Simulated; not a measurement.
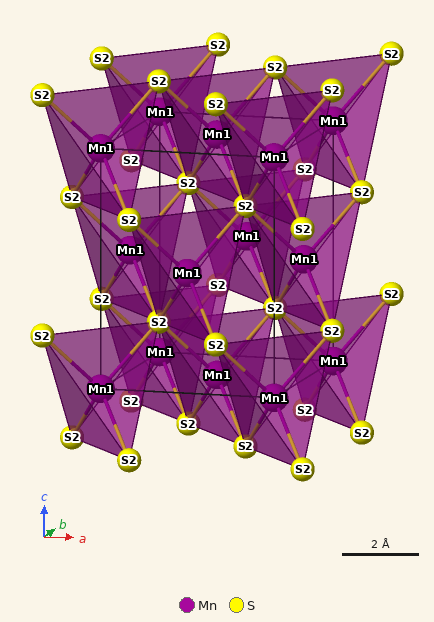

**Figure 1.** The structure (polyhedral view of the cell 4 times as large as that of the calculation, set on its symmetry axes, seen slightly off an axis; polyhedra are completed across the faces of the cell; atoms are numbered from 1 in the order of the input). An atom can appear more than once, as a periodic image.

## Two runs on MnS

System: MnS (2 atoms in the cell).
Method of the first run: DFT r2SCAN, scalar-relativistic, plane waves, PAW, spin-polarised.

The structure derives from an entry of the Crystallography Open Database. Text and figures count atoms from 1; the logs count them from 0 in places.

## Input, the first run
```yaml
crystal:
  lattice:
    - [0.0, 3.22, 2.8]
    - [2.38, 0.0, 2.8]
    - [2.38, 3.22, 0.0]
  atoms:
    - { symbol: Mn, position: [0.0, 0.0, 0.0], spin: 4.73 }
    - { symbol: S, position: [0.75, 0.75, 0.75], spin: 0.12 }
basis:
  ecutwfc: 500
kpoints:
  mp_grid: { grid: [10, 10, 10] }
hamiltonian:
  xc: r2scan
scf:
  occupations: { method: gaussian, width: 0.05 }
output:
  forces: true
  stress: true
  eigenvalues: true
  populations: true
  write_density: true
  write_potential: true
  elf: true
  volumetric_format: npy
magnetization:
  spin_polarized: true
```

Launched with:
```bash
dft run input.yaml --threads 1 --pin off --max-ram 2560MiB --backend cpu --events-out ev --progress --plain --runs-dir out
```

Hardware: 1 thread of Arm Neoverse V1, 24 GiB of memory available, shared host.

## Output, shortened to warnings, some set-up lines, iterations and results (the first run)
```
Basis set: ecut = 500 eV, 1093 PW (Γ), exchange–correlation on 128×108×120 points (64 copies of the dense FFT grid, shifted against one another)
Symmetry: 4 space group operations
k-points: 171 of 1000 (time reversal used)
Initial density: superposition of atomic densities (chi_scale 0.1, normalization cell, long waves kept (reshape's long-wave potential 0.00 eV rms))
[...]
SCF iter   1: F=—  HF=-4810.842501 eV  |F-HF|=—  |Δ(HF+E_count)|=         —  Δρ=5.38e-2 (↑5.38e-2 ↓2.82e-2)  dr2=2.46e0  dr2_τ=6.31e-3  dr2_m=9.73e-2  M=4.932 μB ∫|m|=4.932 …
SCF iter   2: F=—  HF=-4810.971702 eV  |F-HF|=—  |Δ(HF+E_count)|=   1.29e-1  Δρ=2.40e-2 (↑1.80e-2 ↓2.40e-2)  dr2=7.96e-1  dr2_τ=1.06e-2  dr2_m=4.60e-3  M=4.967 μB ∫|m|=4.967 …
SCF iter   3: F=—  HF=-4811.420042 eV  |F-HF|=—  |Δ(HF+E_count)|=   4.48e-1  Δρ=8.36e-3 (↑8.36e-3 ↓7.98e-3)  dr2=1.46e-1  dr2_τ=7.15e-4  dr2_m=5.21e-4  M=4.998 μB ∫|m|=4.998 …
SCF iter   4: F=—  HF=-4811.597666 eV  |F-HF|=—  |Δ(HF+E_count)|=         —  Δρ=6.59e-3 (↑6.18e-3 ↓6.59e-3)  dr2=9.41e-2  dr2_τ=5.63e-4  dr2_m=3.75e-4  M=5.000 μB ∫|m|=5.000 …
SCF iter   5: F=—  HF=-4811.655198 eV  |F-HF|=—  |Δ(HF+E_count)|=   5.75e-2  Δρ=5.40e-3 (↑5.14e-3 ↓5.40e-3)  dr2=7.45e-2  dr2_τ=2.91e-4  dr2_m=1.50e-4  M=5.000 μB ∫|m|=5.000 …
[... 7 lines ...]
SCF iter  13: F=—  HF=-4811.732608 eV  |F-HF|=—  |Δ(HF+E_count)|=   4.22e-6  Δρ=2.17e-5 (↑2.17e-5 ↓2.04e-5)  dr2=4.04e-7  dr2_τ=1.34e-8  dr2_m=4.99e-8  M=5.000 μB ∫|m|=5.000 …
SCF iter  14: F=—  HF=-4811.732609 eV  |F-HF|=—  |Δ(HF+E_count)|=   1.05e-6  Δρ=1.17e-5 (↑1.17e-5 ↓1.06e-5)  dr2=1.04e-7  dr2_τ=2.04e-9  dr2_m=3.00e-9  M=5.000 μB ∫|m|=5.000 …
SCF iter  15: F=—  HF=-4811.732610 eV  |F-HF|=—  |Δ(HF+E_count)|=   1.40e-6  Δρ=6.44e-6 (↑6.44e-6 ↓5.36e-6)  dr2=2.86e-8  dr2_τ=5.85e-10  dr2_m=2.23e-9  M=5.000 μB ∫|m|=5.000 …
SCF iter  16: F=-4811.732610 eV  HF=-4811.732610 eV  |F-HF|=7.30e-10  |Δ(HF+E_count)|=   1.48e-7  Δρ=4.20e-6 (↑3.02e-6 ↓4.20e-6)  dr2=2.04e-8  dr2_τ=2.98e-10  dr2_m=4.72e-10  …
SCF 1 converged in 16 iterations: F = -4811.732610 eV  dr2 = 2.04e-8
this state was not tested for a lower state beside it, because the mixer in use, unlike msr1, does not test its closes by its own steps (another_mixer; see scf.mixing.algorithm and scf.lower_state_search)
SCF converged after 16 iterations
Magnetization: 5.0000 μB (13.0000 up, 8.0000 down)
Absolute magnetization: 5.0000 μB (∫|ρ↑−ρ↓|, with the PAW one-centre terms)
Spin contamination: 0.0125 ħ² per cell (⟨S²⟩ above its minimum at these occupations)
Per-site moments (μB) at R_I (Å): [(4.315965885731826, 1.0077333631720247), (0.12024138498346737, 1.0077333631720247)]
Free energy (F): -4811.732610 eV
Harris-Foulkes:  -4811.732610 eV  (|F-HF|=7.30e-10)
Internal energy: -4811.732610 eV  (E = F + TS)
E sigma→0 (E₀):  -4811.732610 eV
Fermi energy:    7.915834 eV
--- Per-component energies (eV) ---
  E_band       = -373.120504
  E_kinetic    = 405.041821
  E_local      = -2754.887473  (includes V_loc(G=0)·N_el)
  E_nonlocal   = 282.928301
  E_hartree    = 1130.692853
  E_xc         = -198.686831
  E_vxc        = -251.807062  (∫ρ·V_xc dr)
  E_paw        = -1927.405783  (= ΣΔE_a)
  E_vpaw       = -331.083159  (= ΣTr[D̂ρ^β])
  E_aug_tail   = -0.000004  (compensation charges beyond the density's cutoff)
  E_vtau       = 15.306114  (kinetic-family band-sum trace: ∫τ·v_τ [+ j·A + Jᵃ·Aᵃ] dr)
  E_ewald      = -1749.022686
  E_core_change = -0.392810  (= ΣΔE_core)
  E_smearing   = -0.000000  (= −TS)
  E_closure    = -0.000000  (closes the sum)
  Σ components = -4811.732610   (vs F -4811.732610, Δ=0.00e0)
--- Forces (eV/Å), atoms counted from 1 ---
  atom   1  Mn     0.00000000     0.00000000     0.00000000
  atom   2  S      0.00000000     0.00000000     0.00000000
  max |Σ_I F_I| component: 0.00e0 eV/Å
--- Stress (GPa, compression-positive) ---
        2.983780       0.000000       0.000000
        0.000000      -3.481966       0.000000
        0.000000       0.000000       3.460971
  P = ⅓ Tr σ = 0.9876 GPa (9.876 kbar)
--- Löwdin populations: 2 sites ---
  site symbol       q [e]    m [muB]
     0     Mn     13.8687     4.6824
     1      S      6.9857     0.2437
  spilling = 0.006934 (of n_electrons = 21.000000)
```

For the second run the input was changed thus:
```diff
-    - [0.0, 3.22, 2.8]
-    - [2.38, 0.0, 2.8]
-    - [2.38, 3.22, 0.0]
+    - [0.0, 3.01, 2.8]
+    - [2.59, 0.0, 2.8]
+    - [2.59, 3.01, 0.0]
```

What does this change do to the results?

With the same functional and potentials, the second run lies 47.1 meV per atom lower. The pressure goes from 0.99 to 1.55 GPa. The volume per atom goes from 21.46 to 21.83 Å³. The number of SCF iterations is the same. The plane waves at Γ go from 1093 to 1101.

## Output, shortened to warnings, some set-up lines, iterations and results (the second run)
```
Basis set: ecut = 500 eV, 1101 PW (Γ), exchange–correlation on 120×120×120 points (64 copies of the dense FFT grid, shifted against one another)
Symmetry: 4 space group operations
k-points: 171 of 1000 (time reversal used)
Initial density: superposition of atomic densities (chi_scale 0.1, normalization cell, long waves kept (reshape's long-wave potential 0.00 eV rms))
[...]
SCF iter   1: F=—  HF=-4810.914076 eV  |F-HF|=—  |Δ(HF+E_count)|=         —  Δρ=5.34e-2 (↑5.34e-2 ↓2.74e-2)  dr2=2.45e0  dr2_τ=6.29e-3  dr2_m=1.00e-1  M=4.947 μB ∫|m|=4.947 …
SCF iter   2: F=—  HF=-4811.053303 eV  |F-HF|=—  |Δ(HF+E_count)|=   1.39e-1  Δρ=2.39e-2 (↑1.76e-2 ↓2.39e-2)  dr2=8.06e-1  dr2_τ=1.03e-2  dr2_m=4.98e-3  M=4.971 μB ∫|m|=4.971 …
SCF iter   3: F=—  HF=-4811.510960 eV  |F-HF|=—  |Δ(HF+E_count)|=   4.58e-1  Δρ=8.39e-3 (↑8.39e-3 ↓7.96e-3)  dr2=1.54e-1  dr2_τ=6.96e-4  dr2_m=4.55e-4  M=4.998 μB ∫|m|=4.998 …
SCF iter   4: F=—  HF=-4811.691937 eV  |F-HF|=—  |Δ(HF+E_count)|=         —  Δρ=6.59e-3 (↑6.20e-3 ↓6.59e-3)  dr2=9.89e-2  dr2_τ=5.61e-4  dr2_m=3.34e-4  M=5.000 μB ∫|m|=5.000 …
SCF iter   5: F=—  HF=-4811.749719 eV  |F-HF|=—  |Δ(HF+E_count)|=   5.78e-2  Δρ=5.40e-3 (↑5.16e-3 ↓5.40e-3)  dr2=7.84e-2  dr2_τ=2.87e-4  dr2_m=1.39e-4  M=5.000 μB ∫|m|=5.000 …
[... 7 lines ...]
SCF iter  13: F=—  HF=-4811.826872 eV  |F-HF|=—  |Δ(HF+E_count)|=   4.51e-6  Δρ=2.59e-5 (↑2.59e-5 ↓2.20e-5)  dr2=5.13e-7  dr2_τ=1.66e-8  dr2_m=7.02e-8  M=5.000 μB ∫|m|=5.000 …
SCF iter  14: F=—  HF=-4811.826874 eV  |F-HF|=—  |Δ(HF+E_count)|=   2.13e-6  Δρ=1.11e-5 (↑1.11e-5 ↓1.09e-5)  dr2=1.14e-7  dr2_τ=1.82e-9  dr2_m=4.33e-9  M=5.000 μB ∫|m|=5.000 …
SCF iter  15: F=—  HF=-4811.826875 eV  |F-HF|=—  |Δ(HF+E_count)|=   1.55e-6  Δρ=6.88e-6 (↑6.88e-6 ↓5.63e-6)  dr2=3.78e-8  dr2_τ=5.94e-10  dr2_m=2.19e-9  M=5.000 μB ∫|m|=5.000 …
SCF iter  16: F=-4811.826876 eV  HF=-4811.826876 eV  |F-HF|=2.15e-9  |Δ(HF+E_count)|=   3.61e-7  Δρ=2.98e-6 (↑2.68e-6 ↓2.98e-6)  dr2=1.37e-8  dr2_τ=1.58e-10  dr2_m=1.18e-10  …
SCF 1 converged in 16 iterations: F = -4811.826876 eV  dr2 = 1.37e-8
this state was not tested for a lower state beside it, because the mixer in use, unlike msr1, does not test its closes by its own steps (another_mixer; see scf.mixing.algorithm and scf.lower_state_search)
SCF converged after 16 iterations
Magnetization: 5.0000 μB (13.0000 up, 8.0000 down)
Absolute magnetization: 5.0000 μB (∫|ρ↑−ρ↓|, with the PAW one-centre terms)
Spin contamination: 0.0124 ħ² per cell (⟨S²⟩ above its minimum at these occupations)
Per-site moments (μB) at R_I (Å): [(4.306088671259628, 1.0021330726567703), (0.11293007111722066, 1.0021330726567703)]
Free energy (F): -4811.826876 eV
Harris-Foulkes:  -4811.826876 eV  (|F-HF|=2.15e-9)
Internal energy: -4811.826876 eV  (E = F + TS)
E sigma→0 (E₀):  -4811.826876 eV
Fermi energy:    7.740952 eV
--- Per-component energies (eV) ---
  E_band       = -377.343031
  E_kinetic    = 405.174525
  E_local      = -2788.058699  (includes V_loc(G=0)·N_el)
  E_nonlocal   = 282.803781
  E_hartree    = 1145.107468
  E_xc         = -198.796137
  E_vxc        = -251.990962  (∫ρ·V_xc dr)
  E_paw        = -1927.266963  (= ΣΔE_a)
  E_vpaw       = -330.813904  (= ΣTr[D̂ρ^β])
  E_aug_tail   = -0.000003  (compensation charges beyond the density's cutoff)
  E_vtau       = 15.330482  (kinetic-family band-sum trace: ∫τ·v_τ [+ j·A + Jᵃ·Aᵃ] dr)
  E_ewald      = -1730.398038
  E_core_change = -0.392810  (= ΣΔE_core)
  E_smearing   = -0.000000  (= −TS)
  E_closure    = 0.000000  (closes the sum)
  Σ components = -4811.826876   (vs F -4811.826876, Δ=0.00e0)
--- Forces (eV/Å), atoms counted from 1 ---
  atom   1  Mn     0.00000000     0.00000000     0.00000000
  atom   2  S      0.00000000     0.00000000     0.00000000
  max |Σ_I F_I| component: 0.00e0 eV/Å
--- Stress (GPa, compression-positive) ---
        2.611370       0.000000       0.000000
        0.000000      -0.123897       0.000000
        0.000000       0.000000       2.166941
  P = ⅓ Tr σ = 1.5515 GPa (15.515 kbar)
--- Löwdin populations: 2 sites ---
  site symbol       q [e]    m [muB]
     0     Mn     13.8668     4.6771
     1      S      6.9859     0.2430
  spilling = 0.007012 (of n_electrons = 21.000000)
```

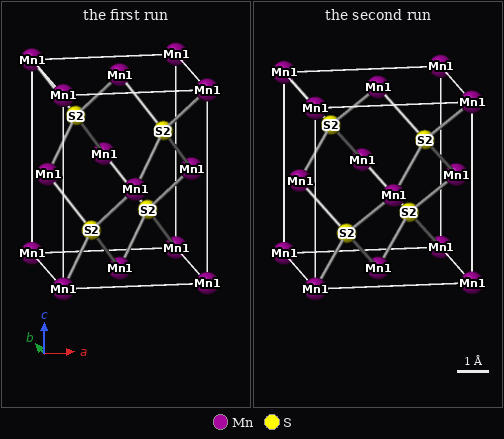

**Figure 2.** The two input geometries at one scale (ball-and-stick view of the cell 4 times as large as that of the calculation, set on its symmetry axes, seen slightly off an axis). No atom moves by more than 0.005 Å relative to the cell. The drawn cell changes as follows: a 4.760 → 5.180 Å (+8.8 %), b stays at 5.600 Å, c 6.440 → 6.020 Å (−6.5 %); the volume changes by +1.7 %. Among the contacts that change: Mn1–S2 2.443 → 2.429 Å.

## The two runs side by side

```tsv
quantity	the first run	the second run
outcome	converged	converged
free energy per atom (eV)	−2405.8663	−2405.9134
gap on the mesh (eV)	0.37	0.37
net moment of the cell (μB)	5.00	5.00
absolute moment of the cell (μB)	5.00	5.00
pressure (GPa)	0.99	1.55
volume per atom (Å³)	21.46	21.83
largest force (eV/Å)	0.000	0.000
SCF iterations	16	16
irreducible k-points	171	171
plane waves at Γ	1093	1101
wall time (shared host)	2 min	1.9 min
```

For both runs: The electronic state found may not be the lowest one. Warnings: no lower state was ruled out. Semilocal DFT without U tends to delocalise the d electrons of such compounds and to underestimate the gap.
